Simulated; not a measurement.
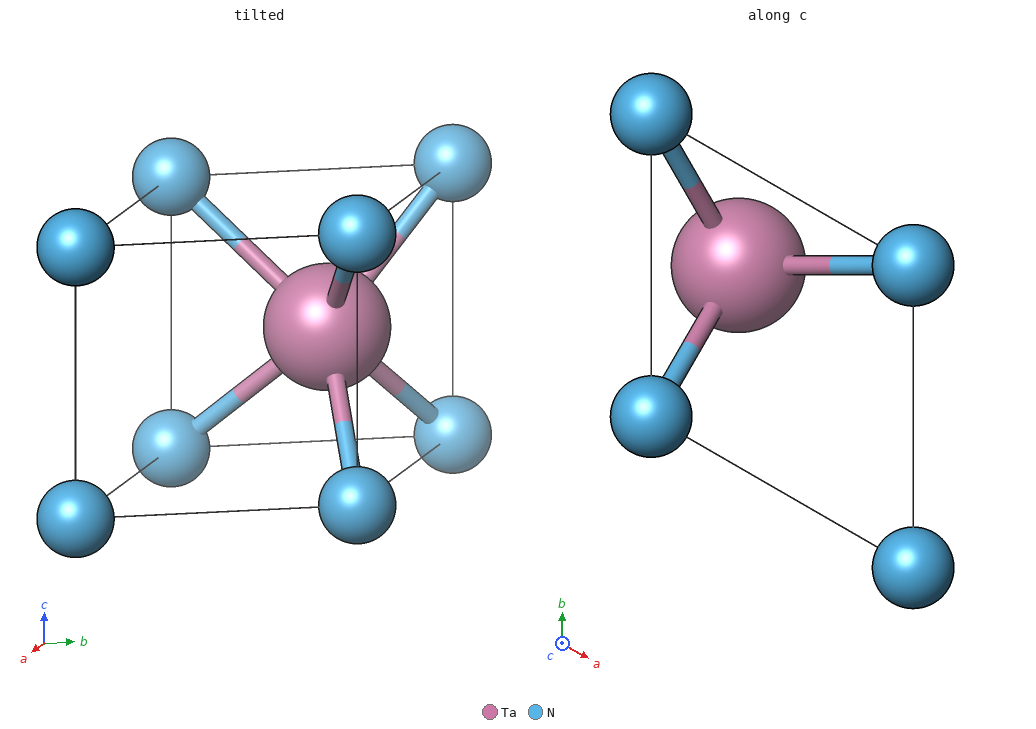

The crystal in a ball-and-stick representation, seen slightly off an axis and along the c axis. The edges of the conventional unit cell are marked. Cell: a = 2.95 Å, b = 2.95 Å, c = 2.90 Å, α = 90.00°, β = 90.00°, γ = 120.00°.

The model was built from a structure as deposited in the Crystallography Open Database. Earlier steps of the study may have refined or changed the cell and positions. It was run through an electronic-structure code as a DFT input.

**Give a description of the structure.**

It has the composition TaN. It is primitive hexagonal, space group P-6m2 (No. 187). It belongs to the family called tungsten carbide (WC) type. In the cell are 1 Ta, 1 N, which makes 1 formula unit. Each Ta atom is coordinated by eight Ta and six N (about 2.9 to 3.0 Å to Ta, 2.2 Å to N). The N atoms are each bonded to six Ta in a trigonal prismatic arrangement at about 2.2 Å. The bonds build a three-dimensional framework.

Run with DFT PBE, scalar-relativistic, plane waves, PAW and these settings: plane-wave cutoff 420 eV, an 18×18×14 grid in reciprocal space, Gaussian smearing of 0.1 eV, no spin polarisation.

**What is the electronic character?**

No gap: in this calculation bands cross the Fermi level.

**What are the atomic charges by Bader's partition?**

Ta +1.60 e; N -1.60 e.

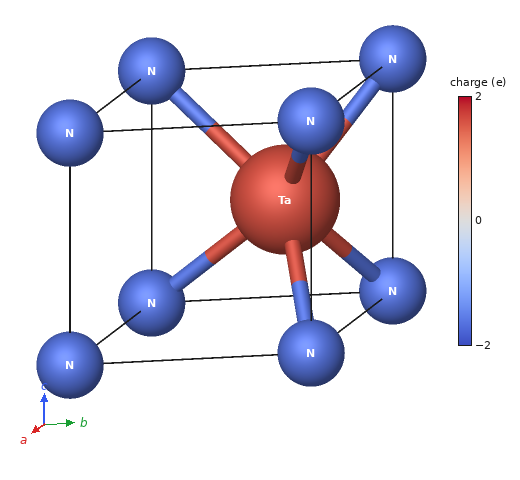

The atoms coloured by those charges. The run's cell of 2 atoms is drawn.

**Is the structure relaxed at this level of theory?**

Yes. All forces vanish to within 0.01 eV/Å. The pressure is 0.0 GPa, close to zero.

A run of the PBE single point behind this (2 atoms in its input) took 37 s of wall time on one thread of Arm Neoverse V2. Launch command: `dft run input.yaml --threads 1 --pin off --max-ram 2560MiB --backend cpu --events-out ev --progress --plain --runs-dir out`. The host was shared, so the time is rough. The program was a development build.
